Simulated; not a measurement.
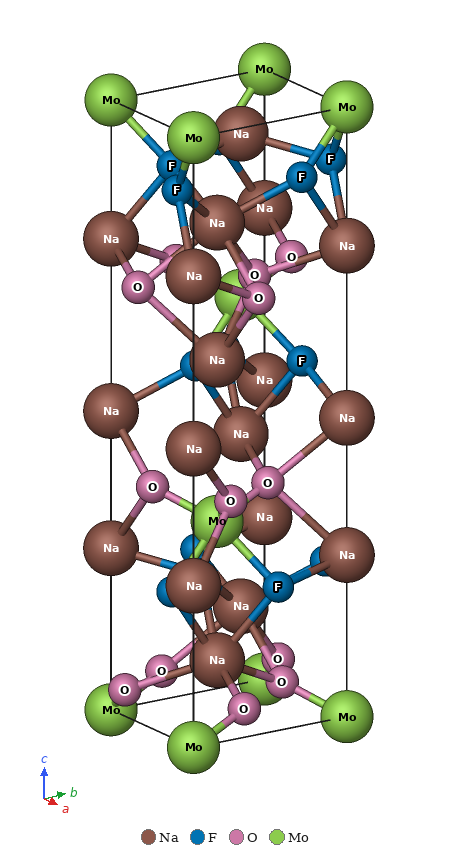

We look at a ball-and-stick model of the crystal slightly off an axis. One conventional unit cell is framed, with atoms on its boundary repeated. Cell: a = 5.60 Å, b = 5.60 Å, c = 14.46 Å, α = 90.00°, β = 90.00°, γ = 120.00°.

About the cell: it is a structure as deposited in the Crystallography Open Database, scaled to 98.2 % of the listed volume, and it is unrelaxed. The program was used for an electronic-structure calculation on it.

Question: Summary of the structure:

Answer: Formula: Na3MoO3F3. Space group R3 (No. 146), lattice rhombohedral (trigonal R). Atoms per cell: 30 (9 Na, 3 Mo, 9 O, 9 F). Each Na is bonded to three F and three O (about 2.2 to 2.3 Å to F, 2.4 to 2.5 Å to O). F is coordinated by three Na and one Mo (about 2.2 to 2.3 Å to Na, 2.1 Å to Mo). O is coordinated by three Na and one Mo (about 2.4 to 2.5 Å to Na, 1.8 Å to Mo). Mo is linked to three O and three F in a distorted octahedral arrangement (about 1.8 Å to O, 2.1 Å to F). With all bonds counted the structure is a three-dimensional framework. Leaving out the bonds to Na, what remains is separate MoO3F3 groups.

Results below were computed with DFT, PAW plane waves, PBE; the settings were a kinetic-energy cutoff of 420 eV, k-points about 0.26 Å⁻¹ apart, Fermi-Dirac smearing of 0.1 eV, no spin polarisation.

Question: What is the electronic character?

Answer: An insulator at this level, with a gap of 4.03 eV on the k-mesh.

Question: How charged are the atoms, by the Bader scheme?

Answer: Na +0.89 e; Mo +2.74 e; O -1.02 e; F -0.79 e.

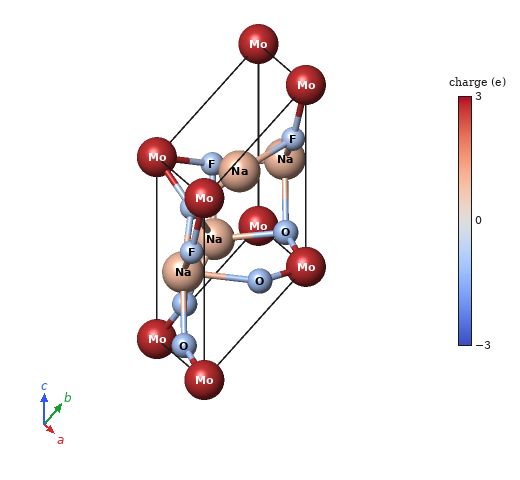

The atoms coloured by those charges. The run's cell of 10 atoms is drawn, so axes and origin can differ from the first picture.

Question: Is this an equilibrium geometry for the method given?

Answer: No. The largest force is 0.38 eV/Å, on O. The pressure is 4.3 GPa, so the cell would expand.

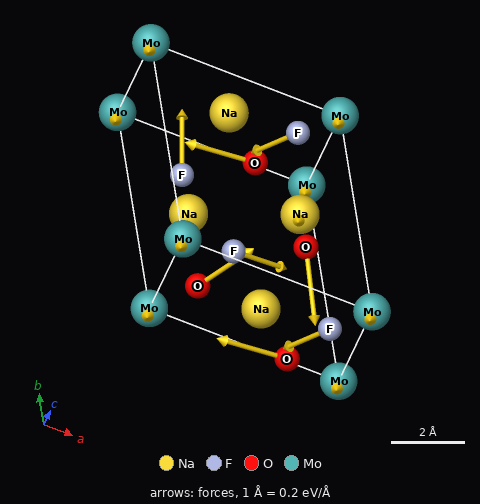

The forces as arrows. The run's cell of 10 atoms is drawn, so axes and origin can differ from the first picture.

The run behind this (10 atoms in its input) took 1.7 min of wall time on one thread (processor not recorded). The program was a development build.
